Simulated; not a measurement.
# AlN: one change and its effect

System: AlN (I4/mmm, 2 atoms in the cell).
Method of run 1: DFT r2SCAN, scalar-relativistic, plane waves, PAW, no spin polarisation.

The structure derives from a Materials Project entry. Text and figures count atoms from 1; the logs count them from 0 in places.

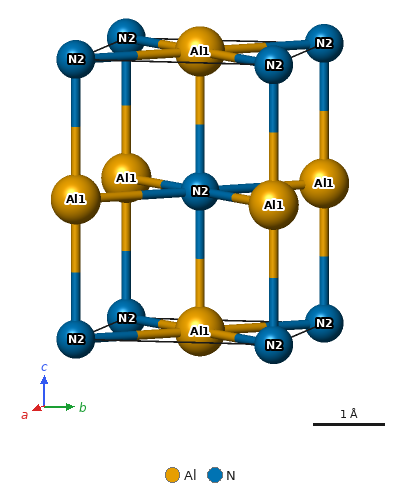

Figure 1. The structure as given in the input (ball-and-stick view of the cell 2 times as large as that of the calculation, set on its symmetry axes, seen slightly off an axis; atoms are numbered from 1 in the order of the input).

## The input, run 1
```yaml
crystal:
  lattice:
    - [0.0, 2.034518, 1.98365505]
    - [2.034518, 0.0, 1.98365505]
    - [2.034518, 2.034518, 0.0]
  atoms:
    - { symbol: Al, position: [0.5, 0.5, 0.5] }
    - { symbol: "N", position: [0.0, 0.0, 0.0] }
basis:
  ecutwfc: 500
kpoints:
  mp_grid: { grid: [10, 10, 10] }
hamiltonian:
  xc: r2scan
scf:
  occupations: { method: gaussian, width: 0.05 }
output:
  forces: true
  stress: true
  eigenvalues: true
```

Command:
```bash
dft run input.yaml --threads 1 --pin off --max-ram 2560MiB --backend cpu --events-out ev --progress --plain --runs-dir out
```

Hardware: 1 thread of Arm Neoverse V2, 112 GiB of memory available, shared host.

## Output, shortened to warnings, some set-up lines, iterations and results (run 1)
```
Basis set: ecut = 500 eV, 411 PW (Γ), exchange–correlation on 96×96×96 points (64 copies of the dense FFT grid, shifted against one another)
Symmetry: 16 space group operations
k-points: 102 of 1000
Initial density: superposition of atomic densities (neutral atoms: chi_scale 0, normalization atom), corrected by the library's trained network
[...]
SCF iter   1: F=—  HF=-928.008132 eV  |F-HF|=—  |Δ(HF+E_count)|=         —  Δρ=7.45e-3  dr2=9.16e-3  dr2_τ=1.69e-1  ethr=1.77e-3  ⟨swp⟩=4.8  Hψ=5753  notcnv=0
SCF iter   2: F=—  HF=-928.141485 eV  |F-HF|=—  |Δ(HF+E_count)|=   1.33e-1  Δρ=5.45e-3  dr2=3.01e-3  dr2_τ=9.36e-5  ethr=1.14e-4  ⟨swp⟩=2.6  Hψ=2518  notcnv=0
SCF iter   3: F=—  HF=-928.142001 eV  |F-HF|=—  |Δ(HF+E_count)|=   5.15e-4  Δρ=1.24e-3  dr2=2.65e-4  dr2_τ=1.03e-5  ethr=3.77e-5  ⟨swp⟩=2.0  Hψ=1594  notcnv=0
SCF iter   4: F=—  HF=-928.142017 eV  |F-HF|=—  |Δ(HF+E_count)|=   1.61e-5  Δρ=3.79e-4  dr2=2.58e-5  dr2_τ=3.50e-6  ethr=3.31e-6  ⟨swp⟩=2.0  Hψ=1218  notcnv=0
SCF iter   5: F=—  HF=-928.142015 eV  |F-HF|=—  |Δ(HF+E_count)|=   2.15e-6  Δρ=9.42e-5  dr2=1.57e-6  dr2_τ=2.41e-8  ethr=3.22e-7  ⟨swp⟩=2.3  Hψ=1187  notcnv=0
SCF iter   6: F=-928.142014 eV  HF=-928.142014 eV  |F-HF|=2.99e-8  |Δ(HF+E_count)|=   9.12e-8  Δρ=1.95e-5  dr2=6.68e-8  dr2_τ=7.75e-10  ethr=1.25e-9  ⟨swp⟩=3.0  Hψ=3912  …
SCF 1 converged in 6 iterations: F = -928.142014 eV  dr2 = 6.68e-8
SCF converged after 6 iterations
Free energy (F): -928.142014 eV
Harris-Foulkes:  -928.142014 eV  (|F-HF|=2.99e-8)
Internal energy: -928.142014 eV  (E = F + TS)
E sigma→0 (E₀):  -928.142014 eV
Fermi energy:    13.856483 eV
--- Per-component energies (eV) ---
  E_band       = 35.600402
  E_kinetic    = 164.495723
  E_local      = -169.528959  (includes V_loc(G=0)·N_el)
  E_nonlocal   = 53.095551
  E_hartree    = 62.824596
  E_xc         = -100.320557
  E_vxc        = -121.296274  (∫ρ·V_xc dr)
  E_paw        = -602.184992  (= ΣΔE_a)
  E_vpaw       = -23.271851  (= ΣTr[D̂ρ^β])
  E_aug_tail   = 0.000019  (compensation charges beyond the density's cutoff)
  E_vtau       = 6.460680  (kinetic-family band-sum trace: ∫τ·v_τ [+ j·A + Jᵃ·Aᵃ] dr)
  E_ewald      = -336.433722
  E_core_change = -0.089673  (= ΣΔE_core)
  E_smearing   = -0.000000  (= −TS)
  E_closure    = -0.000000  (closes the sum)
  Σ components = -928.142014   (vs F -928.142014, Δ=0.00e0)
--- Forces (eV/Å), atoms counted from 1 ---
  atom   1  Al     0.00000000     0.00000000    -0.00000000
  atom   2  N     -0.00000000     0.00000000     0.00000000
  max |Σ_I F_I| component: 1.58e-30 eV/Å
--- Stress (GPa, compression-positive) ---
       -1.629277       0.000000       0.000000
        0.000000      -1.629277      -0.000000
        0.000000      -0.000000       6.042886
  P = ⅓ Tr σ = 0.9281 GPa (9.281 kbar)
```

Run 2 used a changed input.

## The two runs side by side

| quantity | run 1 | run 2 |
| --- | --- | --- |
| outcome | converged | converged |
| free energy per atom (eV) | −464.0710 | −464.2097 |
| gap on the mesh (eV) | 5.34 | 5.34 |
| pressure (GPa) | 0.93 | −1.50 |
| largest force (eV/Å) | 0.000 | 0.000 |
| SCF iterations | 6 | 6 |
| irreducible k-points | 102 | 102 |
| plane waves at Γ | 411 | 411 |
| wall time (shared host) | 2.8 s | 3.4 s |

What was changed in the input?

The change (lines with − go, lines with + come):
```diff
+  dispersion: d4
```

The total energies belong to different models, so their difference says nothing on which is more stable or more accurate. The pressure goes from 0.93 to −1.50 GPa. The dispersion correction adds attraction between all atoms, which pulls the cell inwards and lowers the pressure. The number of SCF iterations is the same.

## Output, shortened to warnings, some set-up lines, iterations and results (run 2)
```
Basis set: ecut = 500 eV, 411 PW (Γ), exchange–correlation on 96×96×96 points (64 copies of the dense FFT grid, shifted against one another)
Symmetry: 16 space group operations
k-points: 102 of 1000
Initial density: superposition of atomic densities (neutral atoms: chi_scale 0, normalization atom), corrected by the library's trained network
[...]
SCF iter   1: F=—  HF=-928.285426 eV  |F-HF|=—  |Δ(HF+E_count)|=         —  Δρ=7.45e-3  dr2=9.16e-3  dr2_τ=1.69e-1  ethr=1.77e-3  ⟨swp⟩=4.8  Hψ=5753  notcnv=0
SCF iter   2: F=—  HF=-928.418779 eV  |F-HF|=—  |Δ(HF+E_count)|=   1.33e-1  Δρ=5.45e-3  dr2=3.01e-3  dr2_τ=9.36e-5  ethr=1.14e-4  ⟨swp⟩=2.6  Hψ=2518  notcnv=0
SCF iter   3: F=—  HF=-928.419294 eV  |F-HF|=—  |Δ(HF+E_count)|=   5.15e-4  Δρ=1.24e-3  dr2=2.65e-4  dr2_τ=1.03e-5  ethr=3.77e-5  ⟨swp⟩=2.0  Hψ=1594  notcnv=0
SCF iter   4: F=—  HF=-928.419310 eV  |F-HF|=—  |Δ(HF+E_count)|=   1.61e-5  Δρ=3.79e-4  dr2=2.58e-5  dr2_τ=3.50e-6  ethr=3.31e-6  ⟨swp⟩=2.0  Hψ=1218  notcnv=0
SCF iter   5: F=—  HF=-928.419308 eV  |F-HF|=—  |Δ(HF+E_count)|=   2.15e-6  Δρ=9.42e-5  dr2=1.57e-6  dr2_τ=2.41e-8  ethr=3.22e-7  ⟨swp⟩=2.3  Hψ=1187  notcnv=0
SCF iter   6: F=-928.419308 eV  HF=-928.419308 eV  |F-HF|=2.99e-8  |Δ(HF+E_count)|=   9.12e-8  Δρ=1.95e-5  dr2=6.68e-8  dr2_τ=7.75e-10  ethr=1.25e-9  ⟨swp⟩=3.0  Hψ=3912  …
SCF 1 converged in 6 iterations: F = -928.419308 eV  dr2 = 6.68e-8
SCF converged after 6 iterations
Free energy (F): -928.419308 eV
Harris-Foulkes:  -928.419308 eV  (|F-HF|=2.99e-8)
Internal energy: -928.419308 eV  (E = F + TS)
E sigma→0 (E₀):  -928.419308 eV
Fermi energy:    13.856483 eV
--- Per-component energies (eV) ---
  E_band       = 35.600402
  E_kinetic    = 164.495723
  E_local      = -169.528959  (includes V_loc(G=0)·N_el)
  E_nonlocal   = 53.095551
  E_hartree    = 62.824596
  E_xc         = -100.320557
  E_vxc        = -121.296274  (∫ρ·V_xc dr)
  E_paw        = -602.184992  (= ΣΔE_a)
  E_vpaw       = -23.271851  (= ΣTr[D̂ρ^β])
  E_aug_tail   = 0.000019  (compensation charges beyond the density's cutoff)
  E_vtau       = 6.460680  (kinetic-family band-sum trace: ∫τ·v_τ [+ j·A + Jᵃ·Aᵃ] dr)
  E_ewald      = -336.433722
  E_disp       = -0.277294  (pairwise vdW)
  E_core_change = -0.089673  (= ΣΔE_core)
  E_smearing   = -0.000000  (= −TS)
  E_closure    = -0.000000  (closes the sum)
  Σ components = -928.419308   (vs F -928.419308, Δ=0.00e0)
--- Forces (eV/Å), atoms counted from 1 ---
  atom   1  Al     0.00000000    -0.00000000    -0.00000000
  atom   2  N     -0.00000000     0.00000000    -0.00000000
  max |Σ_I F_I| component: 1.58e-30 eV/Å
--- Stress (GPa, compression-positive) ---
       -4.050544       0.000000       0.000000
        0.000000      -4.050544      -0.000000
        0.000000      -0.000000       3.594449
  P = ⅓ Tr σ = -1.5022 GPa (-15.022 kbar)
```
